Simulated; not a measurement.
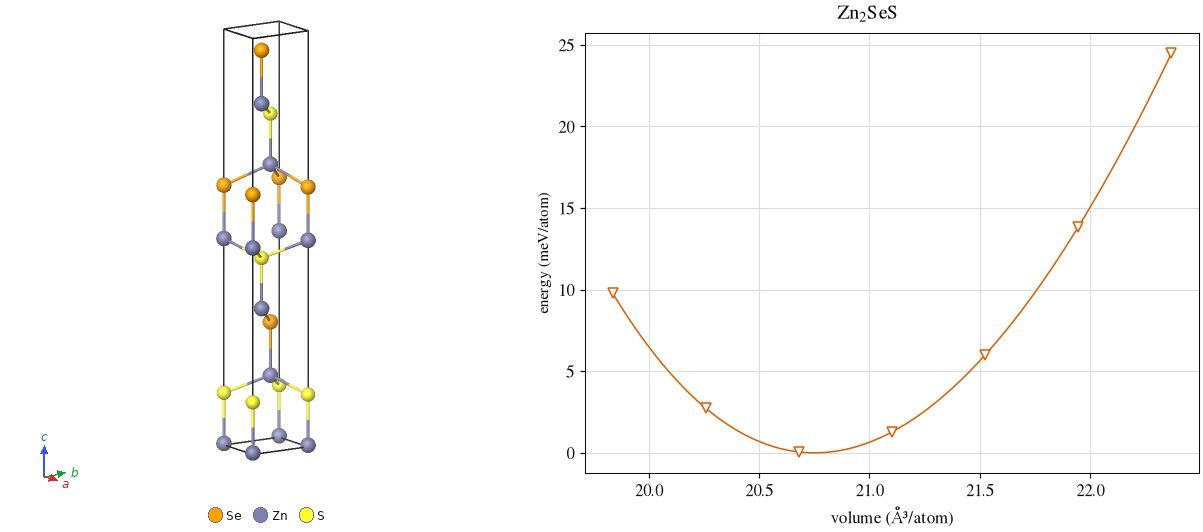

The picture above shows the energy against volume for Zn₂SeS, space group R3m (No. 160). The conventional cell is drawn beside the plot.

Starting cell:
```cif
data_structure
_symmetry_space_group_name_H-M 'P 1'
_symmetry_Int_Tables_number 1
_cell_length_a 6.7706
_cell_length_b 6.7706
_cell_length_c 6.7706
_cell_angle_alpha 33.544
_cell_angle_beta 33.544
_cell_angle_gamma 33.544
_cell_volume 84.41
loop_
_atom_site_label
_atom_site_type_symbol
_atom_site_fract_x
_atom_site_fract_y
_atom_site_fract_z
_atom_site_occupancy
Se1 Se 0.62453 0.62453 0.62453 1
Zn1 Zn 0.49638 0.49638 0.49638 1
Zn2 Zn 0.00374 0.00374 0.00374 1
S1 S 0.12535 0.12535 0.12535 1
```

Calculation: all-electron LAPW DFT, no spin polarisation; energies at scaled volumes of the given cell, shape and fractions fixed, counted from the fit's minimum, third-order Birch-Murnaghan fit. Level: PBEsol.

k mesh 8×8×8; occupations Fermi–Dirac; smearing width 0.05 eV; potentials all electron LAPW, scalar relativistic; program settings basis error eV/atom 0.001.

From this curve and the settings, what does the calculation give for the pressure at the same points?

The pressure falls from 3.57 GPa at volume 19.84 Å³/atom to −4.53 GPa at 22.37 Å³/atom, and changes sign near 20.76 Å³/atom.

| volume (Å³/atom) | pressure (GPa) |
| --- | --- |
| 19.84 | 3.57 |
| 20.26 | 1.82 |
| 20.68 | 0.25 |
| 21.10 | −1.15 |
| 21.52 | −2.40 |
| 21.95 | −3.53 |
| 22.37 | −4.53 |

Limits of the calculation: the atomic fractions, and in a volume scan the shape, are frozen while scaling, which makes layered, chain and framework solids too stiff.

Cost: the PBEsol equation of state behind this (4 atoms in its input) took 12 min of wall time on 2 threads of AMD EPYC 7R43 (Zen 3). The host was shared, so the time is rough. The program was a development build.
